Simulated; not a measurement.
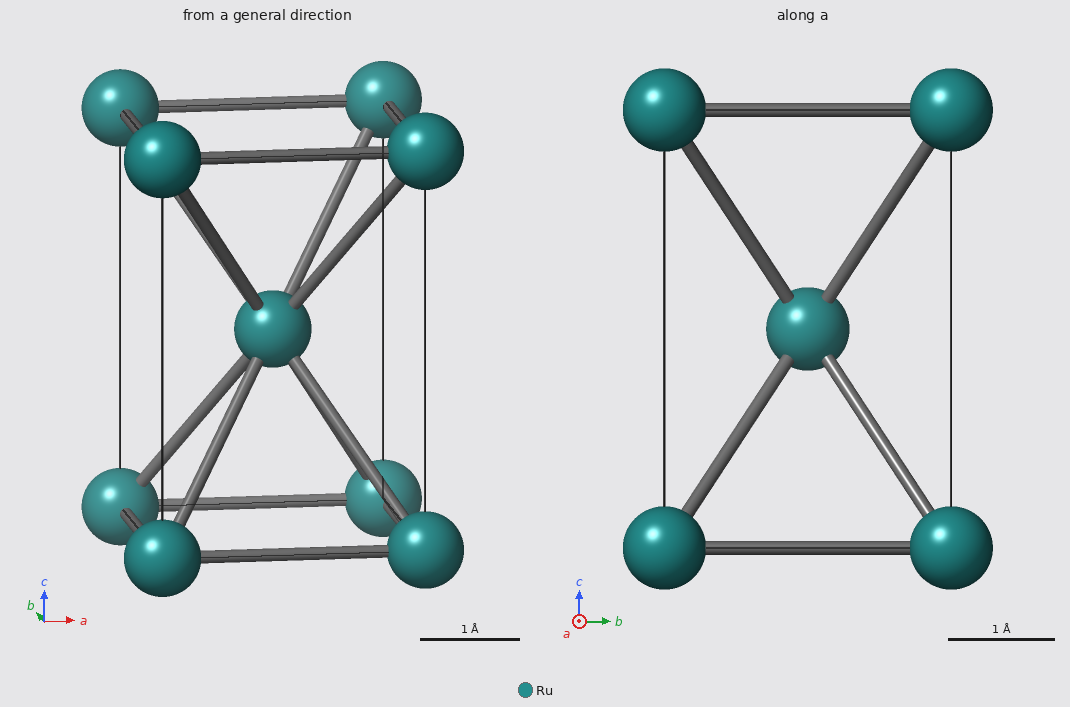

This ball-and-stick model is shown from a general direction and along the a axis. The lines enclose the conventional unit cell; boundary atoms appear with their images.

Cell parameters: a = 2.71 Å, b = 2.71 Å, c = 4.14 Å, α = 90.00°, β = 90.00°, γ = 90.00°.

A stick is drawn for Ru–Ru up to 3.03 Å (cut-off distances).

Question: What is the cell content?

Answer: 2 (ruthenium), counting shared atoms by their share.

Question: What are the crystal system and the lattice centring?

Answer: Body-centred tetragonal.

Question: What extended units do the bonds make?

Answer: The bonds build a three-dimensional framework.

Its origin is a structure as deposited in the Crystallography Open Database. The cell was then strained or its atoms displaced on purpose. It was set up as input for a calculation with the program.

The PBEsol single point behind this was stopped at its time limit after 9.1 s of wall time on one thread (processor not recorded). The program was a development build.
